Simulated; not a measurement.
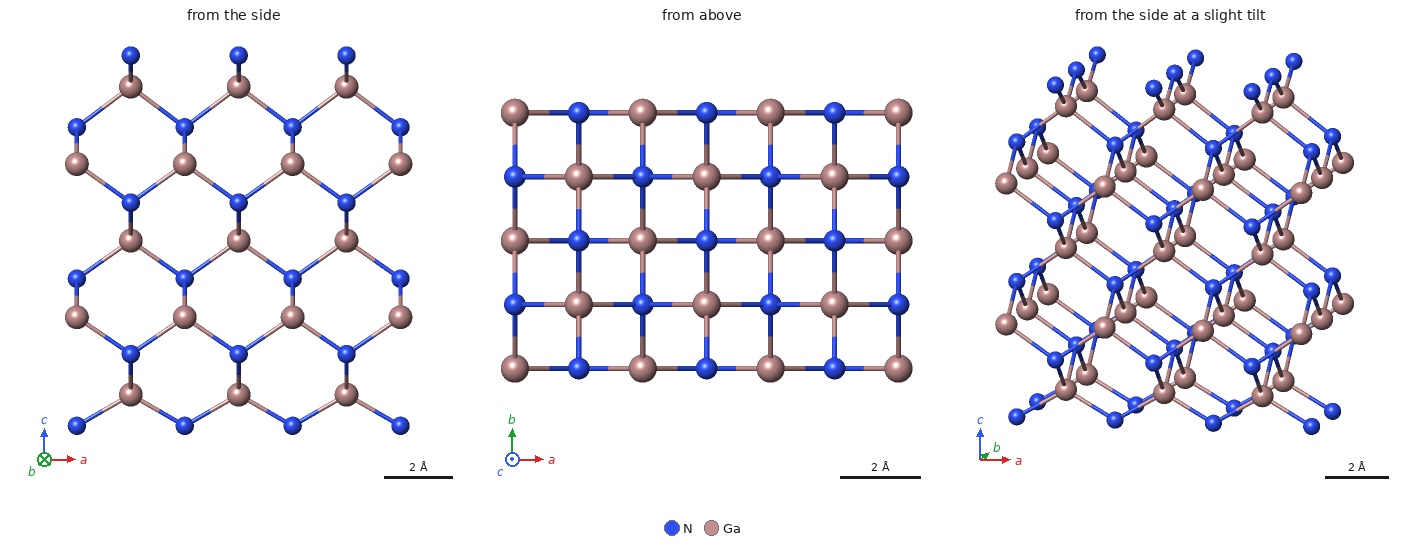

A ball-and-stick picture of a periodic slab, seen from the side, from above and from the side at a slight tilt. The surface normal points up in side views; the vacuum is left out. 3×2 cells are drawn in the plane, with atoms at the edges repeated.

The cell holds 5 Ga, 6 N. The slab was cut from bulk GaN (F-43m).

How is each face terminated?

Answer. The top face ends in N, the bottom face in N. The two faces are alike.

What is the slab's thickness, atom centre to atom centre?

Answer. About 11 Å from the lowest to the highest atom.

State the number of planes and their content from above.

Answer. Eleven planes: N / Ga / N / Ga / N / Ga / N / Ga / N / Ga / N.

Along which plane was the crystal cut?

Answer. (1 0 0).

The structure comes from a structure based on an entry of the Materials Project, from which, or from its relaxed cell, a slab was cut. The atoms were relaxed in a fixed cell with DFT PBE, scalar-relativistic, plane waves, PAW.

Cost: the PBE relaxation behind this (11 atoms in its input) took 8.8 min of wall time on one thread of Intel Xeon at 2.5 GHz (Skylake/Cascade Lake), with a peak memory of 0.64 GiB. The host was shared, and the program was a development build.
